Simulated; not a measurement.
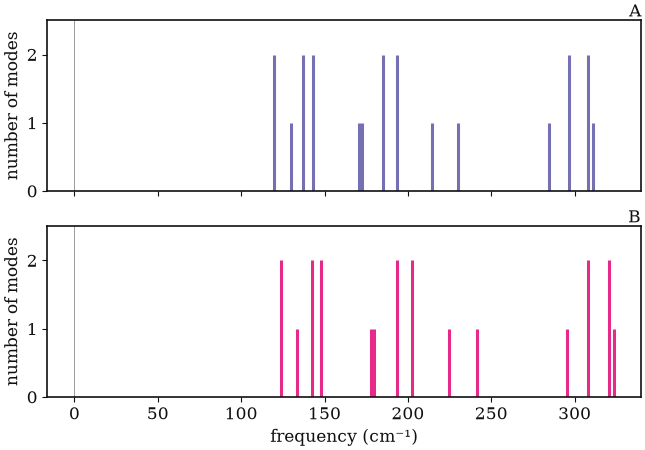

The figure compares two calculations of the zone-centre optical phonon frequencies (the three acoustic modes are left out). The first is for AlCu₃, space group P6_3/mmc (No. 194).

Cell as given: a = 5.109 Å, b = 5.109 Å, c = 4.149 Å, α = 90.00°, β = 90.00°, γ = 120.00°; 8 atoms.

How it was computed, with an electronic-structure code: harmonic phonon frequencies at the zone centre with atoms at rest in the given cell, without the long-range term of polar modes, the three translations left out, imaginary frequencies are negative; plane waves with PAW datasets, Γ-centred k mesh. Level: PBEsol, no spin polarisation.

wave cutoff 420 eV; k mesh 12×12×8; occupations Fermi–Dirac; smearing width 0.15 eV; volume relative to the relaxed cell 0.98; phonon method linear response.

In the second, the cell is expanded by 2.0 % in volume, to 11.97 Å³/atom.

**Which of A and B is the second calculation, and what did the change do?**

A. The highest mode falls from 323.7 to 311.2 cm⁻¹ (−3.9 %) and the lowest optical mode falls from 123.7 to 119.6 cm⁻¹ (−3.3 %). The shift of the highest mode amounts to a Grüneisen parameter of 1.95.

For both, limits of the calculation: metal sensitive to the k mesh.

Of two timed runs behind this (PBEsol phonon), the shorter took 14 min of wall time and the longer 35 min, on 2 threads of Arm Neoverse V1 or Intel Xeon 6975P-C (Granite Rapids). Launch command: `dft run input.yaml --threads 2 --pin off --max-ram 7168MiB --backend cpu --events-out ev --progress --plain --runs-dir out`. The hosts were shared, so the times are rough. The program was a development build.
